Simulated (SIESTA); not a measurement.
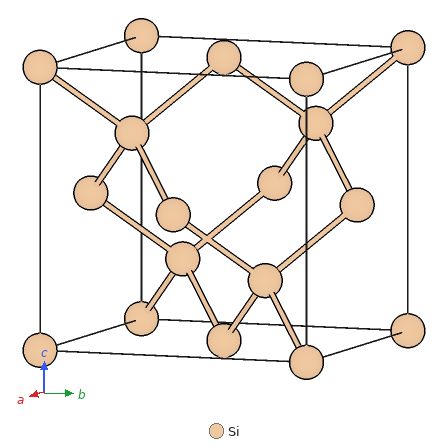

System: Si, space group Fd-3m (No. 227). The picture shows the conventional cell.

Starting cell:
```
CELL_PARAMETERS angstrom
0.00000 2.72185 2.72185
2.72185 0.00000 2.72185
2.72185 2.72185 0.00000
ATOMIC_POSITIONS crystal
Si 0.50000 0.50000 0.50000
Si 0.75000 0.75000 0.75000
```

Calculation (SIESTA 5.4.2): DFT in numerical atomic orbitals with pseudopotentials, no spin polarisation; energies at scaled volumes of the given cell, shape and fractions fixed, counted from the fit's minimum, third-order Birch-Murnaghan fit. Level: PBE.

k mesh 8×8×8; occupations Fermi–Dirac; smearing width 0.05 eV; potentials PseudoDojo 0.4 standard, converted to PSML, two zetas on semicore shells; program settings basis DZP, mesh cutoff 500 Ry.

Predict the energy and pressure against volume. The volume takes the values 18.95, 19.36, 19.76, 20.16, 20.57, 20.97, 21.37 Å³/atom.

A third-order Birch–Murnaghan fit gives V0 = 20.75 Å³/atom, B0 = 87 GPa and B′ = 3.9. The energy is 48.68 meV/atom at volume 18.95 Å³/atom and 4.90 meV/atom at 21.37 Å³/atom; the lowest computed point is at volume 20.57 Å³/atom (0.44 meV/atom), and no other minimum shows. The pressure falls from 9.43 GPa at volume 18.95 Å³/atom to −2.44 GPa at 21.37 Å³/atom, and changes sign near 20.76 Å³/atom.

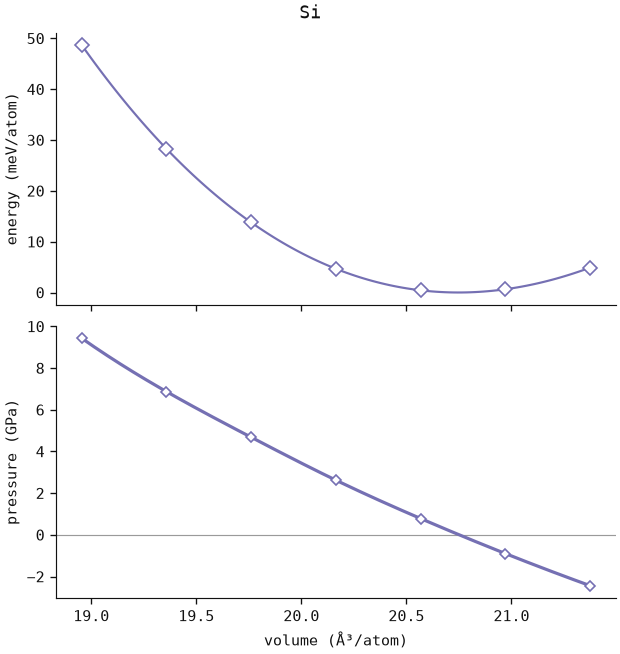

Note: mulliken charges mean little with such far-reaching orbitals.

Run time: a run of the PBE equation of state behind this (2 atoms in its input) took 10 min of wall time on one thread of Intel Xeon at 2.5 GHz (Skylake/Cascade Lake). The host was shared with other jobs.
